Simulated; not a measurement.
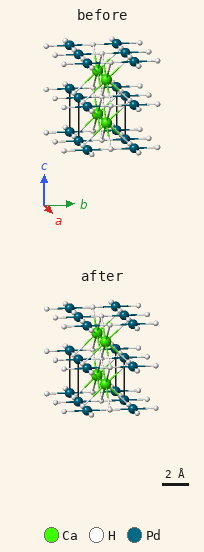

The structure of solid CaH2Pd (set up in P4/mmm) before (top) and after (bottom) a relaxation, at one scale.

The picture is a ball-and-stick view of the cell of the calculation, repeated 2 × 1 × 2 with one cell outlined, seen slightly off an axis.

Method: DFT LDA, scalar-relativistic, plane waves, PAW. Set-up: plane-wave cutoff 420 eV; k-point mesh 12 × 12 × 12; occupations gaussian; smearing width 0.1 eV; no spin polarisation; cell and atoms relaxed; force threshold 0.005 eV/Å; at most 80 steps.

Question: Summarise the run.

Answer: The energy falls by 12.6 meV per atom in 3 accepted moves (4 points after the start). All forces vanish by symmetry, so only the cell relaxes. Pressure: −5.27 GPa at the start and −0.02 GPa at the end. The SCF was repeated once at an unchanged geometry on a basis and grid sized afresh for the cell, which shifted the energy by 0.3 meV per atom at most. The atoms keep their places relative to the cell (all moves are under 0.005 Å). Cell: a = b 3.731 → 3.655 Å (−2.0 %), c 3.452 → 3.380 Å (−2.1 %). Volume −6.0 %. Some distances before and after: Ca–Ca 3.452 → 3.380 Å, Ca–Pd 3.153 → 3.088 Å, Ca–H 2.541 → 2.489 Å, H–Pd 1.865 → 1.828 Å. The space group stays P4/mmm (No. 123). Cost: 50 s on 1 thread of Arm Neoverse V1 (shared host), peak memory 0.42 GiB.
